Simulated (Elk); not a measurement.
# Se (Selenium) (P3_221) in Elk: tuning threads

Aim: find the choice of threads that runs Se (Selenium) fastest, at PBE. This setting moves, with any that are tied to it; all else stays.

Everything below comes from runs of Elk 11.2.3 (patched build). Logs are shortened: lines on timing, memory, paths and dates and some standing lists are left out, and cuts for length are marked.

## Step 1: Starting point

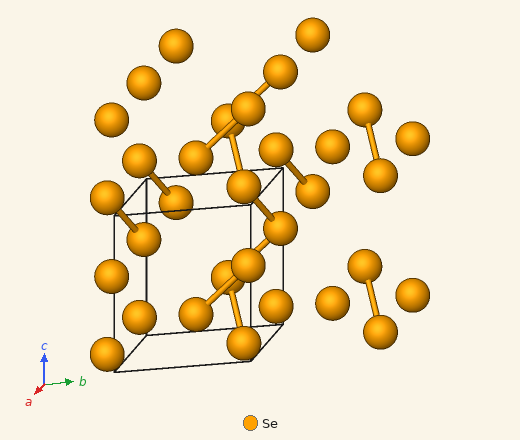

The structure, seen slightly off an axis (selenium orange).

## Step 2: With threads 56

File elk.in:

```
tasks
  0

xctype
  20

rgkmax
  8.0

gmaxvr
  14.0

lmaxapw
  10

lmaxo
  10

nrmtscf
  1.5

nempty
  8

epspot
  1e-06

epsengy
  1e-05

maxscl
  120

stype
  3

swidth
  0.001837466

tforce
  .true.

sppath
  './'

avec
  8.23007852619 0.00000000000 0.00000000000
  -4.11503926309 7.12745707882 0.00000000000
  0.00000000000 0.00000000000 9.35310496753

atoms
  1
  'Se.in'
  3
  0.7830000000 0.7830000000 0.5000000000   0.000 0.000 0.000
  0.0000000000 0.2170000000 0.8333333333   0.000 0.000 0.000
  0.2170000000 0.0000000000 0.1666666667   0.000 0.000 0.000

ngridk
  7 7 6
```

File Se.in:

```
 'Se'                                       : spsymb
 'selenium'                                 : spname
  -34.0000                                  : spzn
   143935.2749                              : spmass
  0.342997E-06    2.1000    37.1314    500    : rminsp, rmt, rmaxsp, nrmt
  12                                        : nstsp
   1   0   1   2.00000  T                   : nsp, lsp, ksp, occsp, spcore
   2   0   1   2.00000  T
   2   1   1   2.00000  T
   2   1   2   4.00000  T
   3   0   1   2.00000  T
   3   1   1   2.00000  T
   3   1   2   4.00000  T
   3   2   2   4.00000  F
   3   2   3   6.00000  F
   4   0   1   2.00000  F
   4   1   1   2.00000  F
   4   1   2   2.00000  F
   1                                        : apword
    0.1500   0  F                           : apwe0, apwdm, apwve
   0                                        : nlx
   5                                        : nlorb
   0   2                                    : lorbl, lorbord
    0.1500   0  F                           : lorbe0, lorbdm, lorbve
    0.1500   1  F
   1   2                                    : lorbl, lorbord
    0.1500   0  F                           : lorbe0, lorbdm, lorbve
    0.1500   1  F
   2   2                                    : lorbl, lorbord
    0.1500   0  F                           : lorbe0, lorbdm, lorbve
    0.1500   1  F
   2   2                                    : lorbl, lorbord
    0.1500   0  F                           : lorbe0, lorbdm, lorbve
   -1.9444   0  T
   0   2                                    : lorbl, lorbord
    0.1500   0  F                           : lorbe0, lorbdm, lorbve
   -0.6402   0  T
```

Potentials or basis: APW+lo.

Command:

```console
OMP_NUM_THREADS=56 elk
```

INFO.OUT:

```text
┌─────────────────────────┐
│ Elk code version 11.2.3 │
└─────────────────────────┘

All units are atomic (Hartree, Bohr, etc.)

┌─────────────────────────────────────────────────┐
│ Ground-state run starting from atomic densities │
└─────────────────────────────────────────────────┘

Lattice vectors :
   8.230078526       0.000000000       0.000000000
  -4.115039263       7.127457079       0.000000000
   0.000000000       0.000000000       9.353104968

Reciprocal lattice vectors :
  0.7634417202      0.4407732827      -0.000000000
   0.000000000      0.8815465653       0.000000000
   0.000000000      -0.000000000      0.6717753440

Unit cell volume      :    548.6487550
Brillouin zone volume :   0.4521111388

Muffin-tin inner radius fraction :   0.1000000000E-01

Nuclei treated as point charges

Species : 1 (Se)
 parameters loaded from : Se.in
 name : selenium
 nuclear charge    :   -34.00000000
 electronic charge :    34.00000000
 atomic mass :    143935.2749
 muffin-tin radius :    2.100000000
 number of radial points in muffin-tin :    749
 inner part over the whole radius :   0.9967749743E-02
 number on inner part of muffin-tin    :    534
 approximate nuclear radius :   0.7785908700E-04
 number of mesh points to nuclear radius :    273
 atomic positions (lattice), magnetic fields (Cartesian) :
  1 :   0.00000000  0.00000000  0.00000000    0.00000000  0.00000000  0.00000000
  2 :   0.21700000  0.43400000  0.33333333    0.00000000  0.00000000  0.00000000
  3 :   0.43400000  0.21700000  0.66666667    0.00000000  0.00000000  0.00000000

Total number of atoms per unit cell :    3
Total muffin-tin volume :    116.3771583
 ratio of muffin-tin to unit cell volume :   0.2121159616

Spin treatment :
 spin-unpolarised

Number of Bravais lattice symmetries :   24
Number of crystal symmetries         :    6
Crystal has no inversion symmetry
Complex Hermitian eigensolver will be used

k-point grid :      7     7     6
k-point offset :    0.000000000       0.000000000       0.000000000
k-point set is reduced with full crystal symmetry group
Total number of k-points :       58

Muffin-tin radius times maximum |G+k| :    8.000000000
 using average radius
Maximum |G+k| for APW functions       :    3.809523810
Maximum (1/2)|G+k|²                   :    7.256235828
Maximum |G| for potential and density :    14.00000000
Constant for pseudocharge density :    7
 order of it for each species :   14
 order of it for pair densities of each species (exact exchange by exxq0 0: 18) :   13
Radial integration step length :    1

G-vector grid sizes :     40    40    42
Number of G-vectors :    25397

Maximum angular momentum used for
 APW functions            :   10
 outer part of muffin-tin :   10
 inner part of muffin-tin :    2

Total nuclear charge    :   -102.0000000
Total core charge       :    54.00000000
Total valence charge    :    48.00000000
Total excess charge     :    0.000000000
Total electronic charge :    102.0000000

Effective Wigner radius, rₛ :    1.086930742

Number of empty states         :     24
Total number of valence states :     49
Total number of core states    :     54

Third-order local-orbitals added for an l without core states : T
Total number of local-orbitals :     60

Exchange-correlation functional :     20     0     0
 Perdew-Burke-Ernzerhof, Phys. Rev. Lett. 77, 3865 (1996)
 gradient requirement :    1
 generalised gradient approximation (GGA)
[... 18 lines left out ...]

Energies :
 Fermi                       :     0.86139482625568E-01
 sum of occupied eigenvalues :     -4234.6024521632
 electron kinetic            :      7464.7049690400
 core electron kinetic       :      6840.7243282874
 Coulomb                     :     -14492.123142536
 Coulomb potential           :     -11348.042056033
 nuclear-nuclear             :     -821.52306009566
 electron-nuclear            :     -16005.559328995
 Madelung                    :     -8818.1021145190
 xc potential                :     -351.26536517006
 exchange                    :     -259.08257637184
 correlation                 :     -5.0145595557001
 electron entropic           :    -0.11097122692213E-07
 total energy                :     -7291.5153094342

Density of states at Fermi energy :   0.2443135808E-03
 (states/Hartree/unit cell)

Estimated indirect band gap :   0.4476601017E-01
 from k-point 53 to k-point 54
Estimated direct band gap   :   0.5292106110E-01
 at k-point 53

Charges :
 core                        :    54.00000000
 valence                     :    48.00000000
 interstitial                :    7.482443070
 muffin-tins (core leakage)
  species : 1 (Se)
   atom 1                    :    31.50585231     (  0.4151586395E-03)
   atom 2                    :    31.50585231     (  0.4151586395E-03)
   atom 3                    :    31.50585231     (  0.4151586395E-03)
 total in muffin-tins        :    94.51755693
 total calculated charge     :    101.9987535
 total charge                :    102.0000000
 error                       :   0.1246500273E-02

┌─────────────────┐
│ Loop number : 2 │
└─────────────────┘

Energies :
 Fermi                       :     0.86900931689390E-01
 sum of occupied eigenvalues :     -4234.5286997804
 electron kinetic            :      7461.1149206721
 core electron kinetic       :      6838.5649175159
 Coulomb                     :     -14492.121668695
 Coulomb potential           :     -11348.025314367
 nuclear-nuclear             :     -821.52306009566
 electron-nuclear            :     -16005.571644098
 Madelung                    :     -8818.1090115117
 xc potential                :     -347.61830608596
 exchange                    :     -259.08300500668
 correlation                 :     -5.0145556945955
 electron entropic           :    -0.11166264570023E-07
 total energy                :     -7295.1043087353

Density of states at Fermi energy :   0.2459664737E-03
 (states/Hartree/unit cell)

Estimated indirect band gap :   0.4474106565E-01
 from k-point 53 to k-point 54
Estimated direct band gap   :   0.5289485209E-01
 at k-point 53

Charges :
 core                        :    54.00000000
 valence                     :    48.00000000
 interstitial                :    7.481232037
 muffin-tins (core leakage)
  species : 1 (Se)
   atom 1                    :    31.50625599     (  0.4151166178E-03)
   atom 2                    :    31.50625599     (  0.4151166178E-03)
   atom 3                    :    31.50625599     (  0.4151166178E-03)
 total in muffin-tins        :    94.51876796
 total calculated charge     :    101.9987536
 total charge                :    102.0000000
 error                       :   0.1246373990E-02

RMS change in Kohn-Sham potential (target) :   0.1116767900     (  0.1000000000E-05)
Absolute change in total energy (target)   :    3.588999301     (  0.1000000000E-04)

[... 12 loops left out; their totals and residuals stand in TOTENERGY.OUT and RMSDVS.OUT ...]

┌──────────────────┐
│ Loop number : 15 │
└──────────────────┘

Energies :
 Fermi                       :     0.17787455426864
 sum of occupied eigenvalues :     -4225.2356251130
 electron kinetic            :      7465.1152849572
 core electron kinetic       :      6839.9181115944
 Coulomb                     :     -14491.702354460
 Coulomb potential           :     -11346.629680862
 nuclear-nuclear             :     -821.52306009566
 electron-nuclear            :     -16005.961179323
 Madelung                    :     -8818.3875140292
 xc potential                :     -343.72122920782
 exchange                    :     -259.10110963570
 correlation                 :     -5.0141241460831
 electron entropic           :    -0.19645321920534E-07
 total energy                :     -7290.7023033046

Density of states at Fermi energy :   0.4541808361E-03
 (states/Hartree/unit cell)

Estimated indirect band gap :   0.4249556512E-01
 from k-point 57 to k-point 58
Estimated direct band gap   :   0.5065448089E-01
 at k-point 53

Charges :
 core                        :    54.00000000
 valence                     :    48.00000000
 interstitial                :    7.383878483
 muffin-tins (core leakage)
  species : 1 (Se)
   atom 1                    :    31.53870717     (  0.4122328722E-03)
   atom 2                    :    31.53870717     (  0.4122328722E-03)
   atom 3                    :    31.53870717     (  0.4122328722E-03)
 total in muffin-tins        :    94.61612152
 total calculated charge     :    101.9987623
 total charge                :    102.0000000
 error                       :   0.1237674347E-02

RMS change in Kohn-Sham potential (target) :   0.6980958732E-08 (  0.1000000000E-05)
Absolute change in total energy (target)   :   0.4766000529E-05 (  0.1000000000E-04)

Convergence targets achieved

┌──────────────────┐
│ Loop number : 16 │
└──────────────────┘

Energies :
 Fermi                       :     0.17787455457613
 sum of occupied eigenvalues :     -4225.2356251634
 electron kinetic            :      7465.1152847861
 core electron kinetic       :      6839.9181114663
 Coulomb                     :     -14491.702354324
 Coulomb potential           :     -11346.629680615
 nuclear-nuclear             :     -821.52306009566
 electron-nuclear            :     -16005.961179311
 Madelung                    :     -8818.3875140161
 xc potential                :     -343.72122933411
 exchange                    :     -259.10110963922
 correlation                 :     -5.0141241460722
 electron entropic           :    -0.19645318255102E-07
 total energy                :     -7290.7023033426

Density of states at Fermi energy :   0.4541807441E-03
 (states/Hartree/unit cell)

Estimated indirect band gap :   0.4249556586E-01
 from k-point 57 to k-point 58
Estimated direct band gap   :   0.5065448160E-01
 at k-point 53

Charges :
 core                        :    54.00000000
 valence                     :    48.00000000
 interstitial                :    7.383878465
 muffin-tins (core leakage)
  species : 1 (Se)
   atom 1                    :    31.53870718     (  0.4122328703E-03)
   atom 2                    :    31.53870718     (  0.4122328703E-03)
   atom 3                    :    31.53870718     (  0.4122328703E-03)
 total in muffin-tins        :    94.61612153
 total calculated charge     :    101.9987623
 total charge                :    102.0000000
 error                       :   0.1237674342E-02

┌──────────────────────────────┐
│ Self-consistent loop stopped │
└──────────────────────────────┘

Warning : core states of species 1 leak from the muffin-tin :   0.4122328703E-03

Wrote STATE.OUT

Warning : forces can be off the total's slope at a low rgkmax or by a GGA

Forces :
 species :    1 (Se)
  atom :    1
   Hellmann-Feynman          :    -0.60372116   -1.04567572    0.00000000
   IBS                       :     0.59208709    1.02552492    0.00000000
   total force               :    -0.01163407   -0.02015080    0.00000000
   total magnitude           :     0.02326814
  atom :    2
   Hellmann-Feynman          :    -0.60372116    1.04567572   -0.00000000
   IBS                       :     0.59208709   -1.02552492    0.00000000
   total force               :    -0.01163407    0.02015080    0.00000000
   total magnitude           :     0.02326814
  atom :    3
   Hellmann-Feynman          :     1.20744232   -0.00000000    0.00000000
   IBS                       :    -1.18417418    0.00000000   -0.00000000
   total force               :     0.02326814    0.00000000   -0.00000000
   total magnitude           :     0.02326814
```

It took 27 s on 56 threads of Arm Neoverse N1, host not shared; peak memory 1.8 GiB.

What came out:

- Free energy: -198390.1164 eV
- Largest force: 1.196 eV/Å
- Band gap on the k mesh: 1.16 eV, indirect (least direct gap 1.38 eV)

## Step 3: With threads 32

elk.in is that of step 2.

Se.in is that of step 2.

Potentials or basis: APW+lo.

Command:

```console
OMP_NUM_THREADS=32 elk
```

It took 26 s on 32 threads of Arm Neoverse N1, host not shared; peak memory 1.1 GiB.

Results (log left out):

```
Free energy            : -198390.1164 eV
Largest force          : 1.196 eV/Å
Band gap on the k mesh : 1.16 eV, indirect (least direct gap 1.38 eV)
```

## Step 4: With threads 16

elk.in is that of step 3.

Se.in is that of step 3.

Command:

```console
OMP_NUM_THREADS=16 elk
```

It took 45 s on 16 threads of Arm Neoverse N1, host not shared; peak memory 0.63 GiB.

The run converged. Its results:

```yaml
Free_energy: -198390.1164 eV
Largest_force: 1.196 eV/Å
Band_gap_on_the_k_mesh: 1.16 eV, indirect (least direct gap 1.38 eV)
```

## Step 5: With threads 8

elk.in is that of step 4.

Se.in is that of step 4.

Command:

```console
OMP_NUM_THREADS=8 elk
```

It took 84 s on 8 threads of Arm Neoverse N1, host not shared; peak memory 0.39 GiB.

Results (log left out):

```yaml
Free_energy: -198390.1164 eV
Largest_force: 1.196 eV/Å
Band_gap_on_the_k_mesh: 1.16 eV, indirect (least direct gap 1.38 eV)
```

## Step 6: With threads 4

elk.in is that of step 5.

Se.in is that of step 5.

Potentials or basis: APW+lo.

Command:

```console
OMP_NUM_THREADS=4 elk
```

It took 2.6 min on 4 threads of Arm Neoverse N1, host not shared; peak memory 0.28 GiB.

Results (log left out):

```
Free energy            : -198390.1164 eV
Largest force          : 1.196 eV/Å
Band gap on the k mesh : 1.16 eV, indirect (least direct gap 1.38 eV)
```

## Step 7: With threads 2

elk.in is that of step 6.

Se.in is that of step 6.

Command:

```console
OMP_NUM_THREADS=2 elk
```

It took 5.1 min on 2 threads of Arm Neoverse N1, host not shared; peak memory 0.21 GiB.

Results (log left out):

| Property | Result |
| --- | --- |
| Free energy | -198390.1164 eV |
| Largest force | 1.196 eV/Å |
| Band gap on the k mesh | 1.16 eV, indirect (least direct gap 1.38 eV) |

## Step 8: With threads 1

elk.in is that of step 7.

Se.in is that of step 7.

Command:

```console
OMP_NUM_THREADS=1 elk
```

It took 6.6 min on 1 thread of Arm Neoverse N1, host not shared.

The calculation hadn't finished when its time ran out.

## Step 9: Summary

| threads | energy less the last converged row (meV/atom) | SCF cycles | wall time (s) | peak memory (GiB) |
| --- | --- | --- | --- | --- |
| 56 | 0.00 | 16 | 27 | 1.8 |
| 32 | 0.00 | 16 | 26 | 1.1 |
| 16 | 0.00 | 16 | 45 | 0.63 |
| 8 | 0.00 | 16 | 84 | 0.39 |
| 4 | 0.00 | 16 | 160 | 0.28 |
| 2 | 0.00 | 16 | 310 | 0.21 |
| 1 | timed out after 400 s | - | - | - |

Fastest here: 32 (26 s), level within noise with 56; slowest of those that converged: 2 (310 s). These are single runs, one after another on one machine, so differences under about a fifth mean little.

Caveats: an odd mesh through Γ misses points on the zone boundary, where band edges often lie; forces at this basis size can be off by some per cent; some core charge leaks from the spheres.
